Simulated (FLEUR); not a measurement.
**A series of single points on N**

System: N (P6₃/mmc, 2 atoms in the cell).
Method: Kohn-Sham DFT of a periodic cell, PBE, all-electron, no spin polarisation (FLEUR MaX-R8.1 (later development tree)).

The 7 runs differ only in the geometry, by an even scaling of the cell at fixed fractional positions. The structure derives from a Materials Project entry.

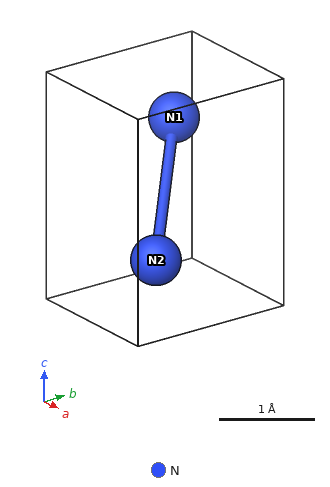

Figure 1. The structure of run 4 (ball-and-stick view of the cell of the calculation, seen slightly off an axis; atoms are numbered from 1 in the order of the input).

## Input of run 4
```
<?xml version="1.0" encoding="UTF-8" standalone="no"?>
<fleurInput fleurInputVersion="0.39">
   <comment>
      N                                                                                                   
   </comment>
   <calculationSetup>
      <cutoffs Kmax="4.35" Gmax="13.5" GmaxXC="13.5" numbands="0"/>
      <scfLoop itmax="60" minDistance="0.00001" maxIterBroyd="15" imix="Anderson" alpha="0.05" precondParam="0.0" spinf="2.0" sdNocoIR="T"/>
      <coreElectrons ctail="T" frcor="F" kcrel="0" coretail_lmax="0"/>
      <xcFunctional name="pbe" relativisticCorrections="F"/>
      <magnetism jspins="1"/>
      <soc l_soc="F" theta="0.0" phi="0.0" spav="F"/>
      <expertModes spex="0" secvar="F"/>
      <geometryOptimization l_f="T" forcealpha="1.0" forcemix="BFGS" epsdisp="0.0005" epsforce="0.0002"/>
      <ldaU l_linMix="F" mixParam="0.05" spinf="1.0"/>
   </calculationSetup>
   <cell>
      <bzIntegration valenceElectrons="10.0" mode="hist" fermiSmearingEnergy="0.00183747">
         <kPointListSelection listName="default-1"/>
         <!-- k-points included here -->
         <xi:include xmlns:xi="http://www.w3.org/2001/XInclude" href="kpts.xml"> </xi:include>
      </bzIntegration>
      <!-- symmetry operations included here -->
      <xi:include xmlns:xi="http://www.w3.org/2001/XInclude" href="sym.xml"> </xi:include>
      <bulkLattice scale="1.0">
         <bravaisMatrix>
            <row-1>    4.7611154385623573     0.0000000000000000     0.0000000000000000</row-1>
            <row-2>   -2.3805577192811787     4.1232469201516695     0.0000000000000000</row-2>
            <row-3>    0.0000000000000000     0.0000000000000000     4.6222738802238492</row-3>
         </bravaisMatrix>
      </bulkLattice>
   </cell>
   <atomSpecies>
      <species name="Nitrogen (N)" element="N" atomicNumber="7">
         <mtSphere radius="1.61" gridPoints="549" logIncrement="0.019"/>
         <atomicCutoffs lmax="8" lnonsphr="6"/>
         <electronConfig flipSpins="F">
            <coreConfig>(1s1/2)</coreConfig>
            <valenceConfig>(2s1/2) (2p1/2) (2p3/2)</valenceConfig>
            <stateOccupation state="(2p1/2)" spinUp="0.500000" spinDown="0.500000"/>
            <stateOccupation state="(2p3/2)" spinUp="1.000000" spinDown="1.000000"/>
         </electronConfig>
         <energyParameters s="2" p="2" d="3" f="4"/>
         <lo type="SCLO" l="0" n="2" eDeriv="2"/>
         <lo type="SCLO" l="1" n="2" eDeriv="2"/>
         <lo type="SCLO" l="2" n="3" eDeriv="2"/>
      </species>
   </atomSpecies>
   <atomGroups>
      <atomGroup species="Nitrogen (N)">
         <relPos label="                   1">1.000/3.000 -1.000/3.000 -1.000/4.000</relPos>
         <relPos label="                   2">-1.000/3.000 1.000/3.000 1.000/4.000</relPos>
         <force calculate="T" relaxXYZ="TTT"/>
      </atomGroup>
   </atomGroups>
   <output dos="F" band="F" slice="F">
      <checks vchk="F" cdinf="F"/>
      <bandDOS minEnergy="-.5*Htr" maxEnergy="0.5*Htr" sigma="0.015" storeEVData="T"/>
      <vacuumDOS vacdos="F" integ="F" star="F" nstars="0" locx1="0.0" locy1="0.0" locx2="0.0" locy2="0.0" nstm="0" tworkf="0.0"/>
      <unfoldingBand unfoldBand="F" supercellX="1" supercellY="1" supercellZ="1"/>
      <plotting iplot="0" polar="F">
         <plot TwoD="T" vec1="  1.0  0.0  0.0" vec2="  0.0  1.0  0.0" vec3="  0.0  0.0  1.0" zero="  0.0  0.0  0.0" file="plot"/>
      </plotting>
      <chargeDensitySlicing numkpt="0" minEigenval="0.0" maxEigenval="0.0" nnne="0" pallst="F"/>
      <specialOutput eonly="F"/>
      <moessbauerParams electricFieldGradient="T" isomerShift="T" coreHyperfine="T" valenceHyperfine="T"/>
      <magneticCircularDichroism mcd="F" energyLo="-10.0" energyUp="0.0"/>
   </output>
  <!-- We include the file relax.xml here to enable relaxations (see documentation) -->
  <xi:include xmlns:xi="http://www.w3.org/2001/XInclude" href="relax.xml"> <xi:fallback/> </xi:include>
</fleurInput>
```

Command:
```bash
inpgen -f crystal.txt -profile fastHighL; fleur_MPI
```

Run 3 has the same physical settings and fractional positions; its lattice vectors (Å) are:
```
   2.502564    0.000000    0.000000
  -1.251282    2.167284    0.000000
   0.000000    0.000000    2.429585
```

## Results, with one run withheld

| run | volume per atom (Å³) | free energy per atom, from the lowest run given (meV) |
| --- | --- | --- |
| 1 | 6.320 | 53.55 |
| 2 | 6.454 | 34.83 |
| 3 | 6.589 | ? |
| 4 | 6.723 | 9.86 |
| 5 | 6.858 | 3.17 |
| 6 | 6.992 | 0.10 |
| 7 | 7.127 | 0.00 |

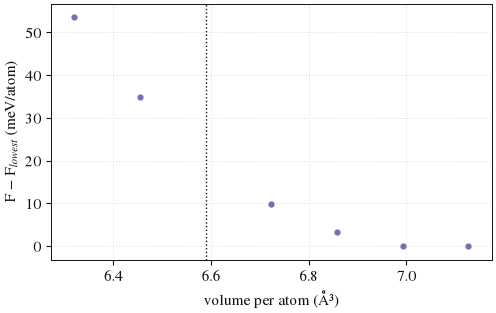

Figure 2. Free energy per atom of the runs given; the dotted line marks run 3.

What should run 3 give?

A cubic polynomial in V^(−2/3) (the Birch–Murnaghan form), fitted to the 6 runs given, misses them by at most 0.08 meV per atom. With x = V^(−2/3) − 0.28038 Å⁻², it reads F = 9.1125 + 2182.5 x + 1.2377e+05 x² − 2.2036e+05 x³ (meV per atom). At run 3 it gives 20.27 meV per atom, and the run itself gives 20.31. The fit has its minimum at 7.059 Å³ per atom, where V d²F/dV² gives 193 GPa. Cell shape and fractional positions are held, so this is the stiffness under even scaling; the relaxed bulk modulus wasn't computed.

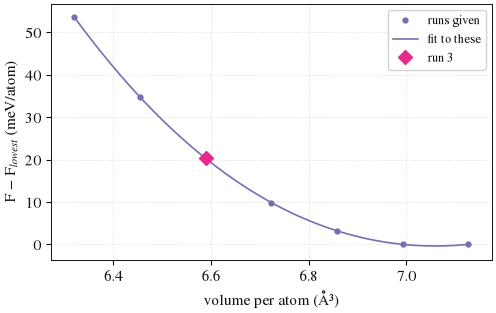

Figure 3. The fit and the withheld run.

## Output (run 3)
```
Welcome to FLEUR        (www.flapw.de)
      MaX-Release 8.1          (www.max-centre.eu)

 ========== k-point set info ==========
 Selected k-point list: default-1
 k-point list type: mesh
 12 x 12 x 11
 Number of k points: 114

 ------------Calculation Setup---------------------------
 Number of MPI-tasks      :            1
 Number of PE/node        :            1
 Number of OMP-threads    :            1
 Most efficient MPI parallelization for:
           1           2           3           6          19          38          57         114
 Additional eigenvalue parallelization possible
 Number of basis functions:          169
 Approximate size of matrices (H+S) per k-point:         0.000 GB
 --------------------------------------------------------

 Iteration:     1   Distance:       6.12352645 me/bohr^3

 Iteration:     2   Distance:       5.81284256 me/bohr^3

 Iteration:     3   Distance:       0.92308697 me/bohr^3

 Iteration:     4   Distance:       0.43843827 me/bohr^3

 Iteration:     5   Distance:       0.10229989 me/bohr^3

 Iteration:     6   Distance:       0.03352820 me/bohr^3

 Iteration:     7   Distance:       0.01317928 me/bohr^3

 Iteration:     8   Distance:       0.00138661 me/bohr^3

 Iteration:     9   Distance:       0.00066941 me/bohr^3

 Iteration:    10   Distance:       0.00007279 me/bohr^3

 Iteration:    11   Distance:       0.00002486 me/bohr^3

 Iteration:    12   Distance:       0.00000256 me/bohr^3

 ********************************************************************
 Run finished successfully
 Stop message:
   all done
 ********************************************************************
```

Wall time of the runs with 2 atoms in the input: PBE equation of state (6 runs), 10 s each; PBE single point, 18 s. They ran on one thread of Arm Neoverse V1. The times give a sense of scale, and aren't a controlled comparison. The hosts were shared, so the times are rough.
